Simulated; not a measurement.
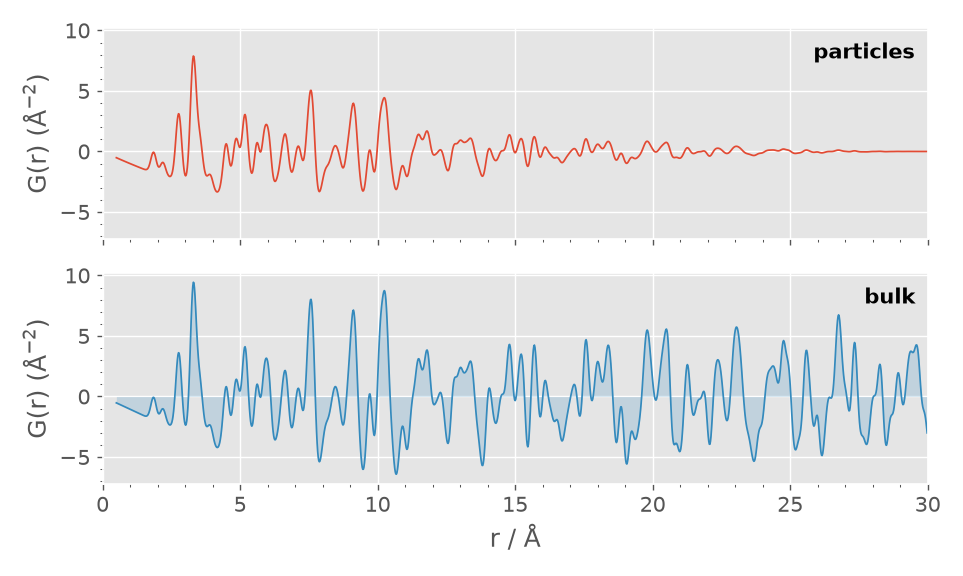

Computed X-ray G(r), with each pair weighted by the product of the atomic numbers (X-ray weights at Q = 0) and a uniform peak width σ = 0.10 Å, for spherical particles of CuAgO₂ with the bulk structure: the bulk G(r) is multiplied by the envelope of a sphere of diameter D, 1 − 3r/2D + r³/2D³, with no surface relaxation. The number density is 0.0839 atoms per Å³. It is based on the input geometry of an electronic-structure calculation (not necessarily at equilibrium).

**Estimate the particle diameter.**

About 30 Å (3.0 nm): the signal is half of the bulk amplitude at r ≈ 10.4 Å and vanishes at r = D, fading from view somewhat earlier.

**Roughly how many atoms does one particle hold?**

About 1200 (number density 0.0839 Å⁻³ times πD³/6).

The run behind this (8 atoms in its input) needed 23 s on 2 threads (processor not recorded). The program was a development build.
